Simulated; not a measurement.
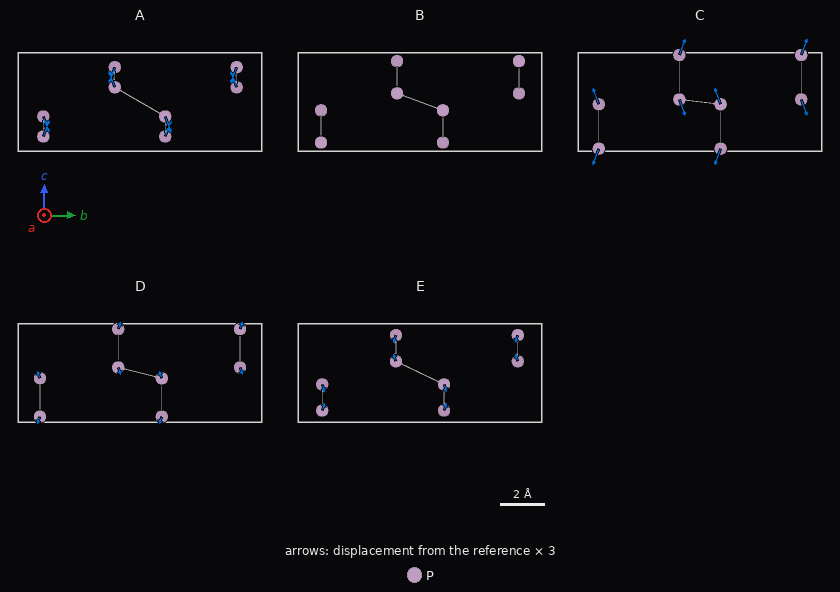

Energy scan for solid P (Cmce), in which a normal mode at the zone centre is frozen in with the cell fixed, the amplitude being the largest displacement of an atom. The picture is a ball-and-stick view of the conventional cell (2 times the calculation's cell), repeated 2 × 1 × 1 with one cell outlined, seen along the a axis. Blue arrows: displacements from the reference. Lengths and directions refer to the drawn axes.

The calculation used DFT PBE, scalar-relativistic, plane waves, PAW. Set-up: plane-wave cutoff 420 eV; k-point mesh 10 × 10 × 8; occupations gaussian; smearing width 0.03 eV; no spin polarisation. Energies (free energies at the smearing named) are counted from the relaxed crystal.

Question: Order these geometries by energy, lowest first.

Answer: Lowest first: B (the amplitude 0.00 Å, 0.00 eV/cell), D (the amplitude 0.15 Å, 0.91 eV/cell), E (the amplitude −0.15 Å, 1.12 eV/cell), C (the amplitude 0.30 Å, 2.67 eV/cell), A (the amplitude −0.30 Å, 4.62 eV/cell). Over the whole scan: the harmonic wavenumber of the mode is 451 cm⁻¹, a stable vibration. The lowest computed point lies at the amplitude 0.00 Å (0.00 eV/cell). At the ends of the scan the energy is 4.62 eV/cell (−0.30 Å) and 2.67 eV/cell (0.30 Å). The well is lopsided: at ±0.3000 Å the energy is 1.7 times higher on the negative side. At the highest point the shortest interatomic distance is 1.90 Å, against 2.23 Å in the reference. The distortion keeps the space group Cmce. The band gap on the mesh, 0.12 eV in the reference, closes at −0.30 Å, −0.225 Å, −0.15 Å, −0.075 Å, 0.15 Å, 0.225 Å, 0.2625 Å, 0.30 Å.

Wall time of the runs, where recorded: PBE single point (10 runs, 4 atoms), 11 to 14 s each; PBE phonon run, 5.9 min. They ran on 2 threads of AMD EPYC (Zen 3). Launch command: `dft run input.yaml --threads 2 --pin off --max-ram 5120MiB --backend cpu --events-out ev --progress --plain --runs-dir out`. Each time covers all that its run computed. The hosts were shared, and the program was a development build.
